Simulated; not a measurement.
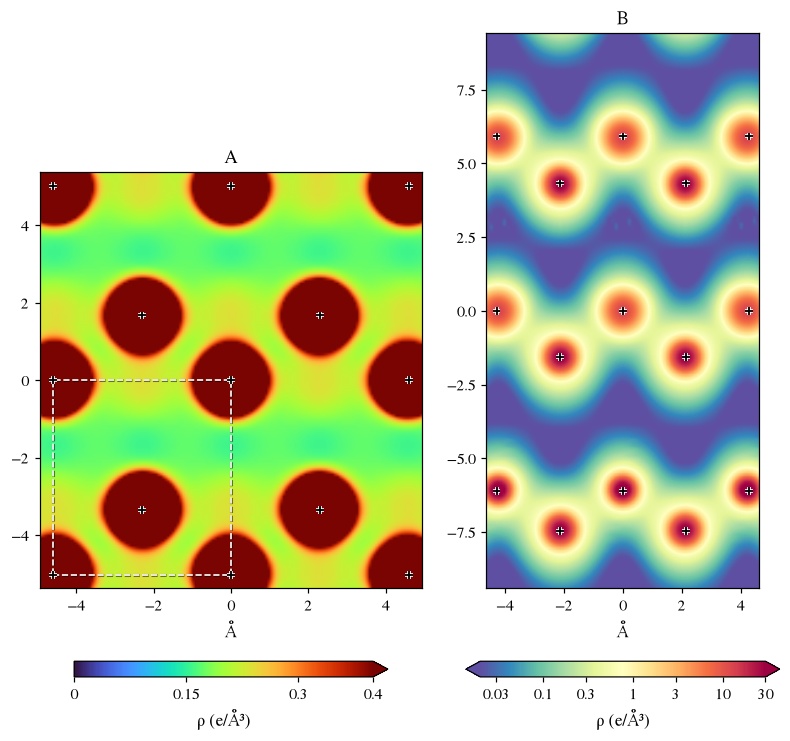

The valence charge density (pseudo) of 2 systems, each on a plane through atoms (crosses mark nuclei in the plane).

Level of theory: DFT PBEsol, scalar-relativistic, plane waves, PAW.

System 1: Ti, the (110) plane of the conventional cell. Space group P6₃/mmc; computed without spin polarisation.

```xyz
2
Lattice="2.9004 0.0000 0.0000 -1.4502 2.5119 0.0000 0.0000 0.0000 4.5910" Properties=species:S:1:pos:R:3 pbc="T T T"
Ti    0.0000    1.6746    1.1477
Ti    1.4502    0.8373    3.4432
```

System 2: In2GaAs3, the (010) plane of the conventional cell. Space group I-4m2; a structure from a database of computed crystals, not necessarily the ambient phase; computed pressure about −3 GPa in this cell.

**Match each panel to its system.**

Panel A is system 1, Ti: the plane holds Ti. Ti–Ti (2.84 Å): ρ is about 0.2 e/Å³ halfway. Panel B is system 2, In2GaAs3: the plane holds In, Ga and As. Ga–As (2.54 Å): ρ at the midpoint is about 0.43 e/Å³.

Wall time of the runs: PBEsol cell relaxation (2 atoms), 20 s on one thread of Intel Xeon 6975P-C (Granite Rapids); PBEsol single point (6 atoms), 3.6 min on one thread of Arm Neoverse V1. The times give a sense of scale, and aren't a controlled comparison. The hosts were shared with other jobs. The program was a development build.
